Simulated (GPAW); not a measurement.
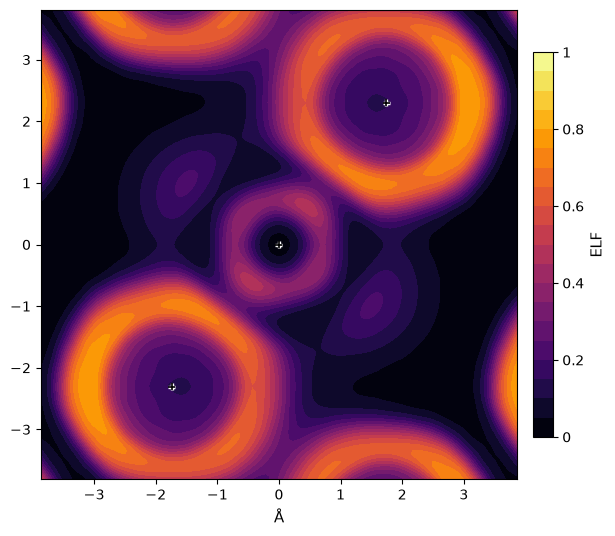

The ELF on a plane through atoms (crosses mark nuclei in the plane).

Method: Kohn-Sham DFT of a periodic cell, PBE, GPAW PAW data sets (gpaw-data 1.2.1) in GPAW.

Candidates:
A. GaSb, a = 6.12 Å, b = 6.12 Å, c = 6.12 Å, α = 90.00°, β = 90.00°, γ = 90.00°. Space group F-43m; computed pressure about 2 GPa in this cell.
B. Li, a = 4.40 Å, b = 4.40 Å, c = 4.40 Å, α = 90.00°, β = 90.00°, γ = 90.00°. Space group Fm-3m.
C. HfTe$_{2}$, a = 3.99 Å, b = 3.99 Å, c = 7.03 Å, α = 90.00°, β = 90.00°, γ = 120.00°. Space group P-3m1; a structure from a database of computed crystals, not necessarily the ambient phase.

> Which candidate gave the map?

Candidate C: HfTe$_{2}$ on the (110) plane of the conventional cell, which holds Hf and Te. Hf–Te (2.89 Å): the ELF peaks at about 0.70 in the valence shell of Te, 1.3 Å from its nucleus, and is about 0.55 at the midpoint.

Cost: 3 timed runs behind this (PBE single point) took 2.8 to 43 s of wall time each, on one thread of various AMD EPYC and Arm Neoverse processors. The hosts were shared with other jobs, which can slow a run.
